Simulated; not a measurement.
# Band-structure calculation, with input and output: KNbO₃

KNbO₃ (P4mm, 5 atoms in the cell), computed with DFT PBE, scalar-relativistic, plane waves, PAW, no spin polarisation.

The structure derives from an entry of the Crystallography Open Database.

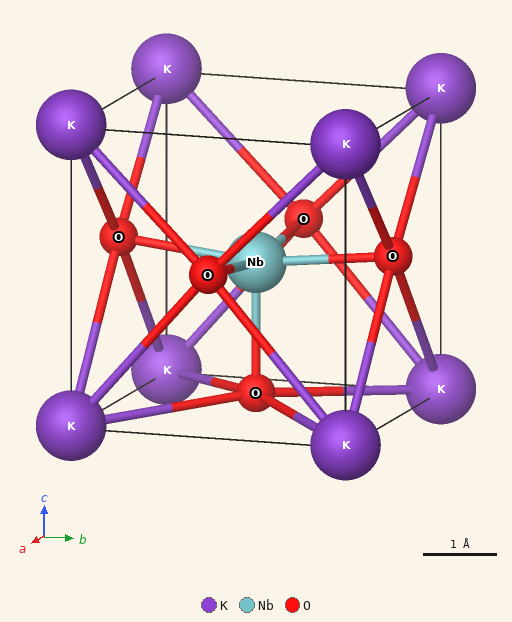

Fig. 1: The structure as given in the input (ball-and-stick view of the cell of the calculation, seen slightly off an axis).

The input:
```yaml
crystal:
  lattice:
    - [3.992561802, 0.0, 0.0]
    - [0.0, 3.992561802, 0.0]
    - [0.0, 0.0, 4.2239749168]
  atoms:
    - { symbol: K, position: [0.0, 0.0, 0.0085653208] }
    - { symbol: Nb, position: [0.5, 0.5, 0.49092021] }
    - { symbol: O, position: [0.5, 0.5, 0.0568456374] }
    - { symbol: O, position: [0.5, 0.0, 0.5428344159] }
    - { symbol: O, position: [0.0, 0.5, 0.5428344159] }
basis:
  ecutwfc: 420
  ecutrho_ratio: 4
kpoints:
  mp_grid: { grid: [6, 6, 6] }
  band_path:
    path:
      - [[0.0, 0.0, 0.0], [0.0, 0.5, 0.0], [0.5, 0.5, 0.0], [0.0, 0.0, 0.0], [0.0, 0.0, 0.5], [0.0, 0.5, 0.5], [0.5, 0.5, 0.5], [0.0, 0.0, 0.5]]
      - [[0.0, 0.5, 0.0], [0.0, 0.5, 0.5]]
      - [[0.5, 0.5, 0.0], [0.5, 0.5, 0.5]]
    npoints: 14
hamiltonian:
  xc: pbe
scf:
  occupations: { method: gaussian, width: 0.05 }
  n_extra_bands: 17
output:
  forces: true
  stress: true
  eigenvalues: true
  populations: true
  dos: { projected: true, de: 0.02, nscf_kmesh: { grid: [9, 9, 9] } }
  bader: true
```

Launched with:
```bash
dft run input.yaml --threads 2 --pin off --max-ram 5120MiB --backend cpu --events-out ev --progress --plain --runs-dir out
```

Output:
```
scf.n_extra_bands = 17 over 20 filled bands (N_el = 40.0): the run solves 37 bands
Engine: dft, aarch64-unknown-linux-gnu
Pseudopotentials: kind: paw
Pseudopotential: K, paw, valence charge 9, recommended cutoff 420 eV (normal), K.paw
Pseudopotential: Nb, paw, valence charge 13, recommended cutoff 420 eV (normal), Nb.paw
Pseudopotential: O, paw, valence charge 6, recommended cutoff 420 eV (normal), O.paw
Functional definition: PBE
  parameter kappa = 0.804
  parameter beta = 0.06672455060314922
  exchange = pbe_x(kappa = kappa, mu = beta*pi^2/3)
  correlation = pbe_c(beta = beta)
Crystal: 5 atoms, lattice volume = 67.332 Å³
Basis set: ecut = 420 eV, 1303 PW (Γ), exchange–correlation on 54×54×60 points (8 copies of the dense FFT grid, shifted against one another)
Bands: 37, of which v1, the nominal top of the filled ones, is band 20 counted from 1 (19 counted from 0)
Symmetry: 8 space group operations
Space group: P4mm (ITA 99), of the structure as read, at distance tolerance 4.1e-5 Å
k-points: 40 of 216 (time reversal used)
Non-local potential: K, projectors of the file, l = 0: 3, l = 1: 2, l = 2: 2
Non-local potential: Nb, projectors of the file, l = 0: 3, l = 1: 2, l = 2: 2, l = 3: 1
Non-local potential: O, projectors of the file, l = 0: 2, l = 1: 2, l = 2: 1
PAW form: soft (Blöchl's): semilocal exchange-correlation on the pseudo side does not see the compensation charge
PAW one-centre angular grid: K, 110 points (default); XC on 64 Gauss nodes
PAW one-centre angular grid: Nb, 590 points (default); XC on 64 Gauss nodes
PAW one-centre angular grid: O, 110 points (default); XC on 64 Gauss nodes
Initial density: superposition of atomic densities (neutral atoms: chi_scale 0, normalization atom), corrected by the library's trained network
Initial wavefunctions: pseudopotential atomic-orbital guess
Functional: x = pbe(κ = 0.804, μ = 0.2195149727645171), c = pbe(β = 0.06672455060314922)
SCF iter   1: F=—  HF=-7797.585807 eV  |F-HF|=—  |Δ(HF+E_count)|=         —  Δρ=1.51e-3  dr2=1.01e-3  ethr=1.77e-3  ⟨swp⟩=5.7  Hψ=7273  notcnv=0  defer=124
preconditioner: auto → Resta (q_TF=auto, 2.501 Å⁻¹)  ε∞=3.0  [insulator: Δε(μ)=1.570 eV  Ē_g=17.554 eV  σ=0.050 eV  W_gap=1.00  n_scr=18 (ndim 8)  ℏωp=24.8 eV  f_vac=0.020  D(μ)=0.00/eV (n_scr^D=0)  ε∞_Penn≈3.0]
SCF iter   2: F=—  HF=-7797.586322 eV  |F-HF|=—  |Δ(HF+E_count)|=   5.14e-4  Δρ=7.19e-4  dr2=1.80e-4  ethr=2.52e-6  ⟨swp⟩=2.0  Hψ=2127  notcnv=0  defer=200
SCF iter   3: F=—  HF=-7797.586436 eV  |F-HF|=—  |Δ(HF+E_count)|=   1.15e-4  Δρ=3.71e-4  dr2=4.47e-5  ethr=4.50e-7  ⟨swp⟩=2.9  Hψ=1794  notcnv=0  defer=200
SCF iter   4: F=—  HF=-7797.586836 eV  |F-HF|=—  |Δ(HF+E_count)|=   3.99e-4  Δρ=1.70e-4  dr2=1.31e-5  ethr=1.12e-7  ⟨swp⟩=2.0  Hψ=1599  notcnv=0  defer=200
SCF iter   5: F=—  HF=-7797.586833 eV  |F-HF|=—  |Δ(HF+E_count)|=   2.21e-6  Δρ=3.76e-5  dr2=6.84e-7  ethr=3.26e-8  ⟨swp⟩=2.0  Hψ=1494  notcnv=0  defer=200
SCF iter   6: F=-7797.586834 eV  HF=-7797.586834 eV  |F-HF|=3.15e-8  |Δ(HF+E_count)|=   3.59e-7  Δρ=1.12e-5  dr2=7.89e-8  ethr=2.50e-10  ⟨swp⟩=8.2  Hψ=8209  notcnv=0
SCF 1 converged in 6 iterations: F = -7797.586834 eV  dr2 = 7.89e-8
  greatest PAW one-centre occupation: 0.999 electrons in one spin orbital (limit 2), on the Nb atom at site 1 (counted from 0), in its partial waves of l = 0
NSCF: frozen V_eff on 129 k-points
NSCF: frozen V_eff on 75 k-points
SCF converged after 6 iterations
Free energy (F): -7797.586834 eV
Harris-Foulkes:  -7797.586834 eV  (|F-HF|=3.15e-8)
Internal energy: -7797.586834 eV  (E = F + TS)
E sigma→0 (E₀):  -7797.586834 eV
Fermi energy:    8.691824 eV
--- Per-component energies (eV) ---
  E_band       = -246.754398
  E_kinetic    = 1173.360646
  E_local      = -2471.153009  (includes V_loc(G=0)·N_el)
  E_nonlocal   = 270.811860
  E_hartree    = 841.405136
  E_xc         = -533.219808
  E_vxc        = -661.655232  (∫ρ·V_xc dr)
  E_paw        = -4327.352920  (= ΣΔE_a)
  E_vpaw       = -240.936815  (= ΣTr[D̂ρ^β])
  E_aug_tail   = 0.007327  (compensation charges beyond the density's cutoff)
  E_ewald      = -2751.446066
  E_smearing   = -0.000000  (= −TS)
  E_closure    = -0.000000  (closes the sum)
  Σ components = -7797.586834   (vs F -7797.586834, Δ=0.00e0)
--- Forces (eV/Å), atoms counted from 1 ---
  atom   1  K      0.00000000     0.00000000    -0.00006052
  atom   2  Nb     0.00000000     0.00000000    -0.00137892
  atom   3  O      0.00000000     0.00000000     0.00095115
  atom   4  O     -0.00000000    -0.00000000     0.00020490
  atom   5  O      0.00000000     0.00000000     0.00020490
  max |Σ_I F_I| component: 7.85e-5 eV/Å
--- Stress (GPa, compression-positive) ---
       -0.007217       0.000000       0.000000
        0.000000      -0.007217       0.000000
        0.000000       0.000000      -0.007436
  P = ⅓ Tr σ = -0.0073 GPa (-0.073 kbar)
--- Band table (eV; the first three rows and the last of 40) ---
  k-point 0: bands = ["-47.0317", "-23.2847", "-23.0873", "-23.0873", "-19.6803", "-9.2658", "-8.8433", "-8.7532", "-3.2266", "-3.1980", "-3.1980", "5.4847", "5.5671", "5.5671", "5.9573", "5.9573", "6.4427", "6.6035", "7.0110", "7.0110", "9.4895", "10.5434", "10.5434", "13.2887", "13.3587", "14.1394", "15.6371", "15.9790", "18.5768", "18.5768", "18.6929", "22.2109", "23.6610", "23.6610", "23.7182", "26.6636", "26.7255"]
  k-point 1: bands = ["-47.0314", "-23.3020", "-23.0868", "-23.0868", "-19.6761", "-9.2455", "-8.8400", "-8.6459", "-3.1936", "-3.1936", "-3.1924", "4.7884", "5.3710", "5.3710", "5.9517", "5.9517", "6.2765", "6.5198", "7.0285", "7.0285", "9.5084", "10.8901", "10.8901", "13.3673", "14.0899", "14.5719", "15.9104", "16.2689", "18.5661", "18.6427", "18.6427", "21.6383", "23.6804", "23.6804", "23.7962", "26.1885", "26.5937"]
  k-point 2: bands = ["-47.0310", "-23.3363", "-23.0856", "-23.0856", "-19.6679", "-9.2432", "-8.8335", "-8.3737", "-3.1849", "-3.1849", "-3.1229", "3.5974", "5.0637", "5.0637", "5.9075", "5.9075", "6.0003", "6.3622", "7.0467", "7.0467", "9.5470", "11.5934", "11.5934", "13.3812", "15.1459", "15.8302", "16.4955", "17.0638", "18.3245", "18.7151", "18.7151", "20.5478", "22.7698", "23.8787", "23.8787", "26.2036", "26.7043"]
  k-point 39: bands = ["-47.0266", "-23.3399", "-23.2119", "-23.2119", "-19.6377", "-8.1988", "-7.9514", "-7.9514", "-3.4216", "-3.4216", "-3.3670", "2.6698", "2.9875", "3.5052", "3.8944", "4.0937", "4.0937", "7.4972", "7.4972", "7.8941", "12.8421", "12.8421", "13.0104", "16.0355", "16.5484", "16.5484", "18.1491", "18.2155", "18.2820", "19.5857", "19.7851", "21.5452", "21.5452", "21.9672", "22.7810", "24.7641", "24.7641"]
--- Löwdin populations: 5 sites ---
  site symbol       q [e]
     0      K      8.1951
     1     Nb     11.5290
     2      O      6.6566
     3      O      6.7076
     4      O      6.7076
  spilling = 0.005103 (of n_electrons = 40.000000)
--- Bader charges: 5 sites ---
  site symbol  charge [e]  shift [e]
     0      K      0.8295     0.0000
     1     Nb      2.7080     0.0048
     2      O     -1.1362     0.0030
     3      O     -1.2006     0.0009
     4      O     -1.2006     0.0009
  estimated error of the sums over rays = 3.6e-4 e
```

File bader_charges.tsv:
```
# site	symbol	x_ang	y_ang	z_ang	partial_charge_e	electrons	volume_ang3	relative_density_drop	shared_charge_e	partial_wave_shift_e
# quadrature_error_electrons = 3.6e-4
0	K	0.0000	0.0000	0.0362	0.82949	18.17051	16.36	-	0.82949	0.00000
1	Nb	1.9963	1.9963	2.0736	2.70798	38.29202	9.69	-	2.70798	0.00475
2	O	1.9963	1.9963	0.2401	-1.13618	9.13618	13.88	-	-1.13618	0.00297
3	O	1.9963	0.0000	2.2929	-1.20064	9.20064	13.70	-	-1.20064	0.00089
4	O	0.0000	1.9963	2.2929	-1.20065	9.20065	13.70	-	-1.20065	0.00089
```

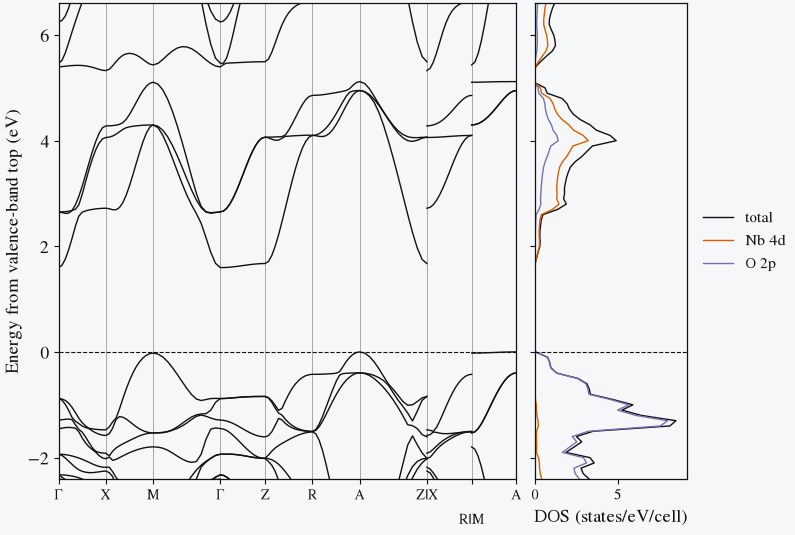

Fig. 2: Band structure along Γ–X–M–Γ–Z–R–A–Z|X–R|M–A and density of states (projected on Löwdin-orthogonalised atomic shells), with energies from the valence-band top. There is a gap of 1.60 eV on this path, indirect, from A to Γ.

Results in brief:

- outcome: converged
- space group (tolerance 0.01 Å): P4mm (99)
- electrons treated: 40
- free energy: −7797.5868 eV
- Fermi energy: 8.692 eV
- gap on the k-point mesh: 1.60 eV
- gap on the band path: 1.60 eV
- pressure: −0.01 GPa
- largest force (length of the vector): 0.001 eV/Å
- hardware: 2 threads of Arm Neoverse V1, 24 GiB of memory available, shared host
- wall time: 46 s (CPU time 91 s)
- peak memory: 0.45 GiB
